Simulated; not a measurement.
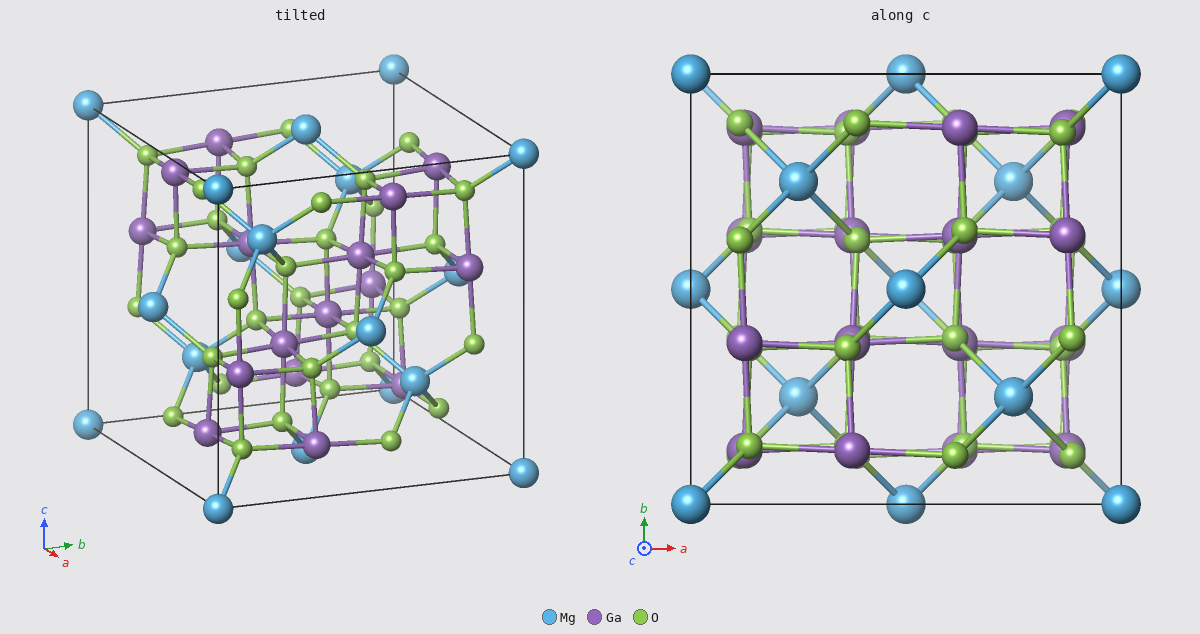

Crystal structure, ball-and-stick style, seen slightly off an axis and along the c axis. The conventional unit cell is outlined; an atom on or near a face, edge or corner is repeated at each equivalent position.

MgGa2O4, spinel, space group Fd-3m (No. 227), a = 8.449 Å, b = 8.449 Å, c = 8.449 Å, α = 90.00°, β = 90.00°, γ = 90.00°. Provenance: a structure listed in the Materials Project. Earlier steps of the study may have refined or changed the cell and positions. It was the input of a calculation with the program.

This one geometry was computed with an electronic-structure code (DFT, plane waves, PAW) at three levels of theory: PBEsol, r2SCAN and PBE.

> Which level gives the highest pressure at this volume, and what does that say about its equilibrium volume?

Highest: PBE (0.0 GPa), which points to the largest equilibrium volume. Lowest, with the smallest volume: r2SCAN (-7.3 GPa). Levels within 0.5 GPa of each other can't be told apart.

> How does the band gap change with the level of theory?

PBEsol: a gap of 3.03 eV, direct; PBE: a gap of 3.13 eV, direct; r2SCAN: a gap of 3.77 eV, direct.

> Collect the results in a table.

| level | cutoff (eV) | k-mesh of the run's cell | gap (eV) | pressure (GPa) |
| --- | --- | --- | --- | --- |
| PBEsol | 420 | 6×6×6 | 3.03 | -5.6 |
| r2SCAN | 500 | 6×6×6 | 3.77 | -7.3 |
| PBE | 420 | 6×6×6 | 3.13 | 0.0 |

Gaps are taken on the k-mesh, the band path or extra points of each run.

Wall-clock times with 14 atoms in the input: PBE single point, 44 s; PBEsol single point, 44 s; r2SCAN single point, 65 s. They ran on 4 threads of Intel Xeon at 2.5 GHz (Skylake/Cascade Lake). Launch command: `dft run input.yaml --threads 4 --pin off --max-ram 10240MiB --backend cpu --events-out ev --progress --plain --runs-dir out`. This isn't a like-for-like benchmark. The hosts were shared, and the program was a development build.
